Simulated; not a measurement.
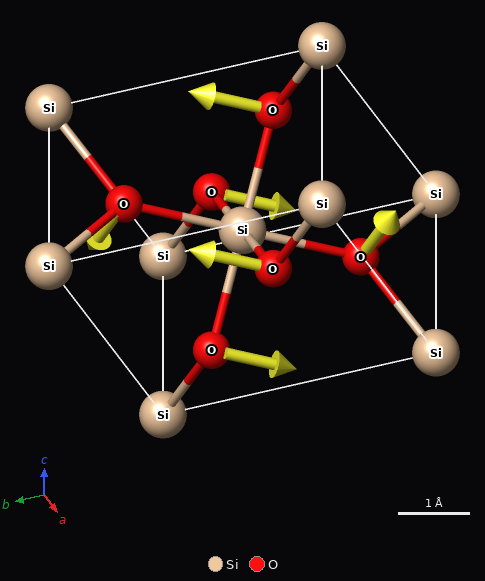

The lowest optical mode of a crystal of SiO$_{2}$, space group P4₂/mnm (No. 136), at the zone centre. The yellow arrows are the displacements of the atoms (eigenvector over the root of the mass), of arbitrary overall length and sign. Style: ball-and-stick. Shown: the cell of the calculation, from a free direction.

All numbers below come from DFT r2SCAN, scalar-relativistic, plane waves, PAW.

The input:
```yaml
crystal:
  lattice:
    - [4.1854060778, 0.0, 0.0]
    - [0.0, 4.1854060778, 0.0]
    - [0.0, 0.0, 2.6687449796]
  atoms:
    - { symbol: Si, position: [0.5, 0.5, 0.5] }
    - { symbol: Si, position: [0.0, 0.0, 0.0] }
    - { symbol: O, position: [0.6938852017, 0.6938852017, 0.0] }
    - { symbol: O, position: [0.1938852017, 0.8061147983, 0.5] }
    - { symbol: O, position: [0.3061147983, 0.3061147983, 0.0] }
    - { symbol: O, position: [0.8061147983, 0.1938852017, 0.5] }
basis:
  ecutwfc: 500
kpoints:
  mp_grid: { grid: [6, 6, 8] }
hamiltonian:
  xc: r2scan
scf:
  occupations: { method: gaussian, width: 0.05 }
output:
  eigenvalues: true
phonons:
  method: fd
  supercell: [1, 1, 1]
  amplitude: 0.02
  eigenvectors: true
  dielectric: false
```

Run as
```bash
dft run input.yaml --threads 2 --pin off --max-ram 5120MiB --backend cpu --events-out ev --progress --plain --runs-dir out
```

Frequencies are those without the non-analytic (LO–TO) term.

> Is the structure stable against all modes at this point?

Yes: this softest mode has a real frequency, and so have all others here. That speaks for this wave vector alone: the rest of the zone isn't judged here. This is the B₁g mode at 232 cm⁻¹, the lowest optical level, Raman-active by symmetry. The Si atoms stay at rest; atoms of one kind move against one another, with no net shift of their sublattice; the O–Si bond lengths don't change to first order, so for these it is a bending, tilting or sliding motion.

Run time: a run of the r2SCAN phonon calculation behind this took 53 s on 2 threads of virtual AMD Turin (Zen 5), with a peak memory of 0.68 GiB. The host was shared with other jobs. The program was a development build.
